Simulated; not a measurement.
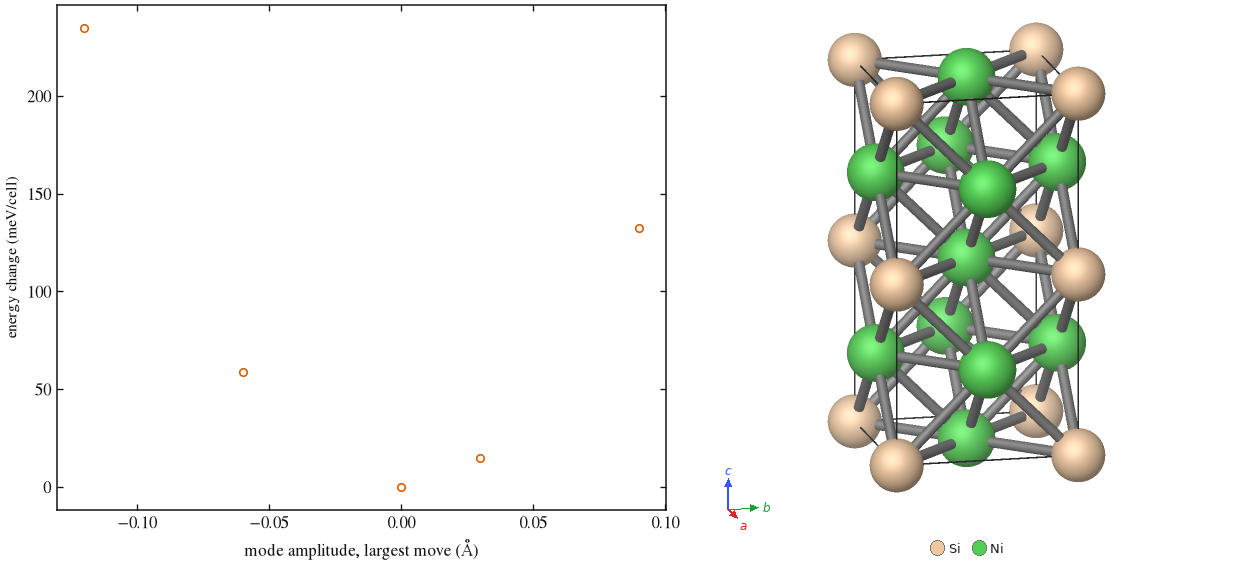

Plotted: energy change against mode amplitude for SiNi₃, space group Pm-3m (No. 221). The cell is drawn beside the plot.

Starting cell:
```yaml
crystal:
  lattice:
    - [3.50626, 0.00000, 0.00000]
    - [0.00000, 3.50626, 0.00000]
    - [0.00000, 0.00000, 7.01252]
  atoms:
    - { symbol: Si, position: [0.00000, 0.00000, 0.00000] }
    - { symbol: Si, position: [0.00000, 0.00000, 0.50000] }
    - { symbol: Ni, position: [0.00000, 0.50000, 0.25000] }
    - { symbol: Ni, position: [0.00000, 0.50000, 0.75000] }
    - { symbol: Ni, position: [0.50000, 0.00000, 0.25000] }
    - { symbol: Ni, position: [0.50000, 0.00000, 0.75000] }
    - { symbol: Ni, position: [0.50000, 0.50000, 0.00000] }
    - { symbol: Ni, position: [0.50000, 0.50000, 0.50000] }
```

Displacement pattern for amplitude 1 (x, y, z for each atom, in the order of the cell):
| atom | x | y | z |
| --- | --- | --- | --- |
| Si1 | 0.00 | 0.00 | 0.00 |
| Si2 | 0.00 | 0.00 | 0.00 |
| Ni3 | 0.00 | 0.00 | −1.00 |
| Ni4 | 0.00 | 0.00 | −1.00 |
| Ni5 | 0.00 | 0.00 | 1.00 |
| Ni6 | 0.00 | 0.00 | 1.00 |
| Ni7 | 0.00 | 0.00 | 0.00 |
| Ni8 | 0.00 | 0.00 | 0.00 |

Computed with an electronic-structure code: a normal mode of the cell frozen into a crystal at growing amplitude, by plane-wave density functional theory with PAW datasets, free energies less that of the undisturbed cell, pressure positive in compression; scalar-relativistic. Level: PBE, no spin polarisation.

```json
{"setting": "wave cutoff", "value": "420 eV"}
{"setting": "k mesh", "value": "14×14×8"}
{"setting": "occupations", "value": "Gaussian"}
{"setting": "smearing width", "value": "0.15 eV"}
{"setting": "k shift", "value": "(0, 0, 0) (mesh steps)"}
{"setting": "start", "value": "relaxed"}
```

From this curve and the settings, what does the calculation give for the force along the mode and pressure at the same points?

The force along the mode falls from 3.91 eV/Å at mode amplitude −0.12 Å to −2.94 eV/Å at 0.09 Å, and changes sign near 0.00 Å. The pressure goes from 1.775 GPa at mode amplitude −0.12 Å to 1.013 GPa at 0.09 Å, not monotonically, with a low of 0.031 GPa at 0.00 Å.

| mode amplitude, largest move (Å) | force along the mode (eV/Å) | pressure (GPa) |
| --- | --- | --- |
| −0.12 | 3.91 | 1.775 |
| −0.06 | 1.96 | 0.467 |
| 0.00 | 0.00 | 0.031 |
| 0.03 | −0.98 | 0.140 |
| 0.09 | −2.94 | 1.013 |

Caveats: no spin polarisation, a magnetic state may lie lower.

Time and hardware: 5 of the runs behind this (PBE single point; inputs of 8 atoms) took 32 to 55 s of wall time each (median 48 s), on 2 threads of Intel Xeon Platinum 8375C (Ice Lake). Launch command: `dft run input.yaml --threads 2 --pin off --max-ram 5120MiB --backend cpu --events-out ev --progress --plain --runs-dir out`. The hosts were shared, so the times are rough. The program was a development build.
